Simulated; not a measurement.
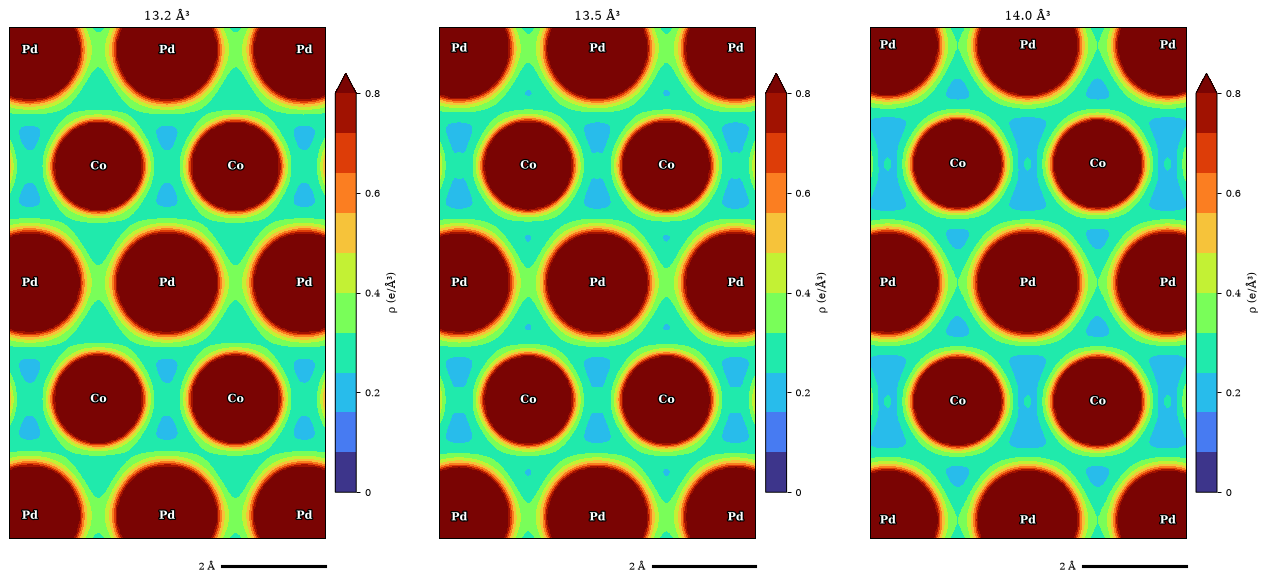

CoPd. The valence electron density of cells scaled evenly to different volumes (given per atom above each panel), on the (011̄) plane of each (indices in the axes of the cell below), at one length scale and on one colour scale.

A structure from a database of computed crystals, not necessarily the ambient phase; spin-polarised.

Level of theory: Kohn-Sham DFT of a periodic cell, LDA, built-in PAW.

In a PAW calculation such maps are meaningful between the atoms, not at the nuclei.

The largest cell:

```xyz
2
Lattice="2.7273 0.0000 0.0000 -1.3636 0.7873 4.3504 1.3636 -2.3619 0.0000" Properties=species:S:1:pos:R:3 pbc="T T T"
Pd    1.3636   -0.7873    2.1752
Co    0.0000    0.0000    0.0000
```

| volume (Å³/atom) | Co–Pd contact in the plane (Å) | ρ at its midpoint (e/Å³) | pressure (GPa) | largest moment (μB) | 
| --- | --- | --- | --- | --- |
| 13.20 | 2.633 | 0.320 | −13.0 | 1.92 | 
| 13.47 | 2.650 | 0.310 | −16.2 | 1.93 | 
| 13.74 | 2.668 | ? | ? | ? | 
| 14.01 | 2.685 | 0.292 | −21.5 | 1.96 | 

### What values belong in the row with question marks?

Over the known rows ln ρ falls by 1.75 per Å of Co–Pd distance (a least-squares line), which gives 0.301 e/Å³ at 2.668 Å; the calculation gives 0.301 e/Å³. For the pressure, a straight line in volume between the neighbouring rows gives −18.9 GPa; the calculation gives −19.0. For the largest moment, a straight line in volume between the neighbouring rows gives 1.94 μB; the calculation gives 1.95.

Timing: 4 timed runs behind this (LDA single point; inputs of 2 atoms) took 15 to 18 s of wall time each, on one thread of Intel Xeon at 2.3 GHz. Launch command: `dft run input.yaml --threads 1 --pin off --max-ram 3584MiB --backend cpu --events-out ev --progress --plain --runs-dir out`. The hosts were shared, so the times are rough. The program was a development build.
